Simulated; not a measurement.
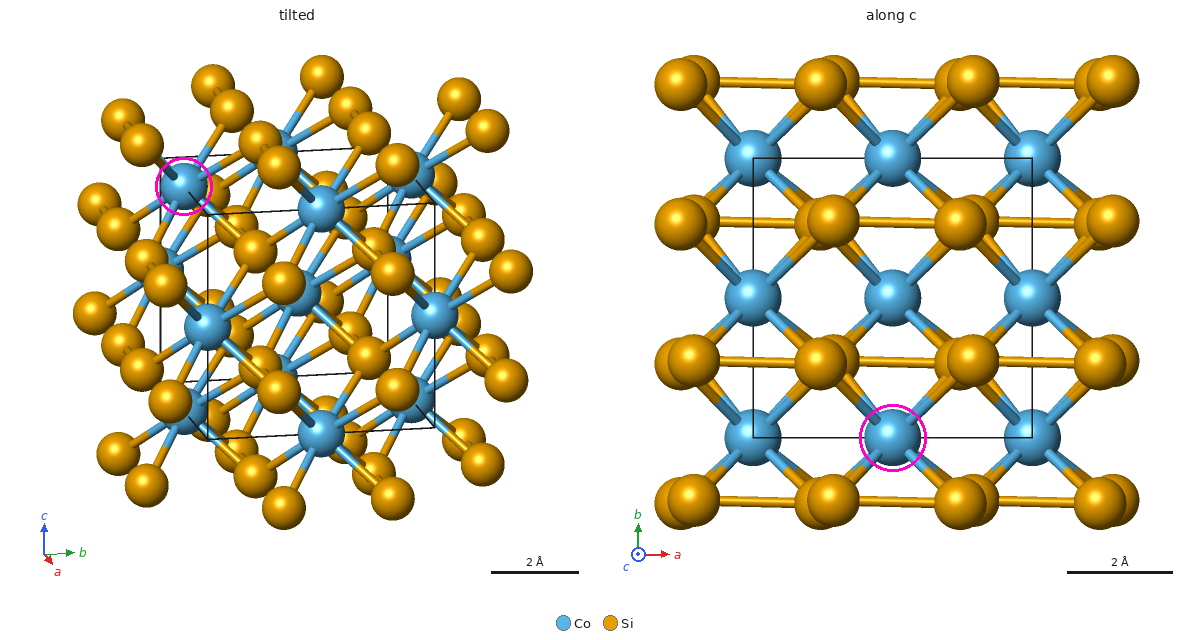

Crystal structure, ball-and-stick style, seen slightly off an axis and along the c axis. One drawn cell (a repeat of the simulation cell) is framed, with atoms on its boundary repeated. Bonds that leave the box are completed with the atoms at their other ends.

The composition is CoSi$_{2}$.

> What pseudo-symmetry does the cell have?

It is a distorted form of a face-centred cubic structure, space group Fm-3m (No. 225) within 0.60 Å: fluorite (CaF₂ type).

> What sits at the ringed site, and what is around it?

It is a cobalt atom, bonded to eight Si in a distorted cubic arrangement at about 2.1 to 2.5 Å.

Starting structure: a structure as deposited in the Crystallography Open Database. Earlier steps of the study may have refined or changed the cell and positions. It was set up as input for a calculation with the program.

Run time: the PBEsol single point behind this (3 atoms in its input) lasted 0.02 s of wall time on one thread (processor not recorded). The program was a development build.
